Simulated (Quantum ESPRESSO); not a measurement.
## Energy of Ni along an even scaling of the cell

System: Ni (Fm-3m, 1 atom in the cell).
Method: Kohn-Sham DFT of a periodic cell, LDA, PseudoDojo 0.4.1 SR LDA standard, spin-polarised (Quantum ESPRESSO 7.5).

The 7 runs differ only in the geometry, by an even scaling of the cell at fixed fractional positions. The structure derives from a Materials Project entry.

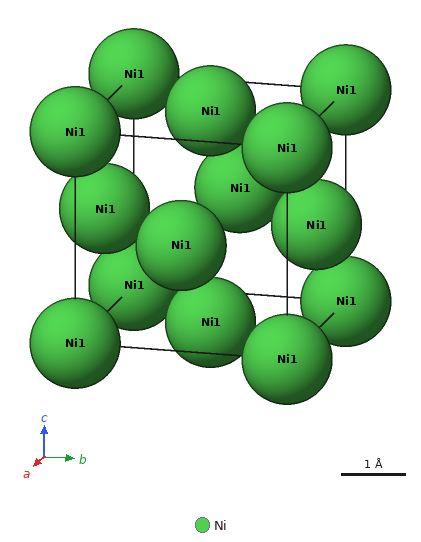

Figure 1. The structure of run 4 (spheres-only view of the cell 4 times as large as that of the calculation, set on its symmetry axes, seen slightly off an axis; atoms are numbered from 1 in the order of the input).

### Input of run 4
```
&CONTROL
  calculation = 'scf'
  prefix = 'pwscf'
  outdir = './tmp'
  pseudo_dir = './pseudo'
  tprnfor = .true.
  tstress = .true.
  disk_io = 'nowf'
/
&SYSTEM
  ibrav = 0
  nat = 1
  ntyp = 1
  ecutwfc = 98
  nbnd = 18
  occupations = 'smearing'
  smearing = 'fd'
  degauss = 0.00367493
  nspin = 2
  starting_magnetization(1) = 0.0556
/
&ELECTRONS
  conv_thr = 2d-10
  electron_maxstep = 120
  mixing_beta = 0.3
/
ATOMIC_SPECIES
Ni    58.6934 Ni.upf
CELL_PARAMETERS angstrom
   0.0000000000    1.7375729330    1.7375729330
   1.7375729330    0.0000000000    1.7375729330
   1.7375729330    1.7375729330    0.0000000000
ATOMIC_POSITIONS crystal
Ni     0.0000000000    0.0000000000    0.0000000000
K_POINTS automatic
13 13 13 0 0 0
```

Command:
```bash
OMP_NUM_THREADS=1 pw.x -in pw.in > pw.out
```

Lattice vectors (Å) and fractional positions of run 4:
```
   0.000000    1.737573    1.737573
   1.737573    0.000000    1.737573
   1.737573    1.737573    0.000000
Ni  0.000000  0.000000  0.000000
```

Run 3 differs from it as follows:
```diff
-   0.0000000000    1.7375729330    1.7375729330
-   1.7375729330    0.0000000000    1.7375729330
-   1.7375729330    1.7375729330    0.0000000000
+   0.0000000000    1.7259110183    1.7259110183
+   1.7259110183    0.0000000000    1.7259110183
+   1.7259110183    1.7259110183    0.0000000000
```

### Results, with one run withheld

| run | volume per atom (Å³) | free energy per atom, from the lowest run given (meV) | pressure (GPa) |
| --- | --- | --- | --- |
| 1 | 9.862 | 2.31 | 4.57 |
| 2 | 10.072 | 0.00 | −1.01 |
| 3 | 10.282 | ? | ? |
| 4 | 10.492 | 15.13 | −10.25 |
| 5 | 10.702 | 31.08 | −14.09 |
| 6 | 10.912 | 51.76 | −17.50 |
| 7 | 11.122 | 76.62 | −20.48 |

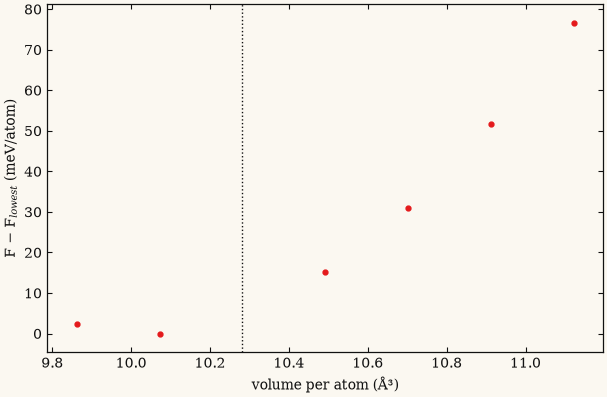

Figure 2. Free energy per atom of the runs given; the dotted line marks run 3.

Fit the runs given and predict run 3.

A cubic polynomial in V^(−2/3) (the Birch–Murnaghan form), fitted to the 6 runs given, misses them by under 0.01 meV per atom. With x = V^(−2/3) − 0.20840 Å⁻², it reads F = 16.379 − 4996.2 x + 3.7311e+05 x² + 7.9677e+05 x³ (meV per atom). At run 3 it gives 4.54 meV per atom, and the run itself gives 4.54. The slope of the fit gives a pressure −dF/dV of −5.87 GPa there, and the run prints −5.93 GPa. The two needn't agree exactly: the fit is approximate, and the printed stress carries an error of its own. The fit has its minimum at 10.034 Å³ per atom, where V d²F/dV² gives 255 GPa: the bulk modulus at this level, since symmetry fixes the shape and the positions.

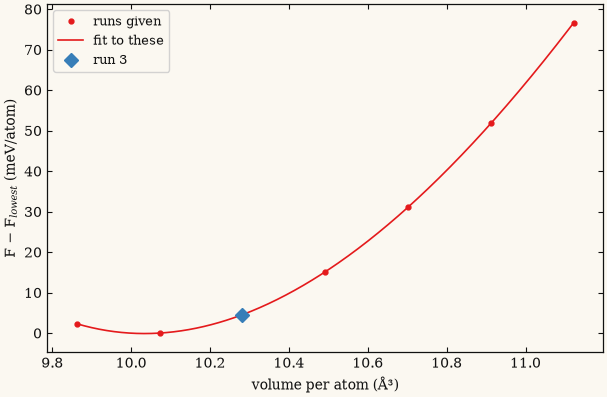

Figure 3. The fit and the withheld run.

### Some lines of the output (run 3)
```
[...]
     unit-cell volume          =      69.3876 (a.u.)^3
     number of k points=    84  Fermi-Dirac smearing, width (Ry)=  0.0037
     total energy              =    -335.33269783 Ry
     total energy              =    -335.33357031 Ry
     total energy              =    -335.33372341 Ry
     total energy              =    -335.33372313 Ry
     total energy              =    -335.33372498 Ry
     total energy              =    -335.33372502 Ry
     total energy              =    -335.33372503 Ry
     the Fermi energy is    19.4783 ev
!    total energy              =    -335.33372503 Ry
     The total energy is F=E-TS. E is the sum of the following terms:
     Computing stress (Cartesian axis) and pressure
          total   stress  (Ry/bohr**3)                   (kbar)     P=      -59.26
```

Timing: 7 timed runs behind this (LDA single point) took 37 to 39 s of wall time each (median 38 s), on one thread of Arm Neoverse V2. The hosts were shared with other jobs, which can slow a run.
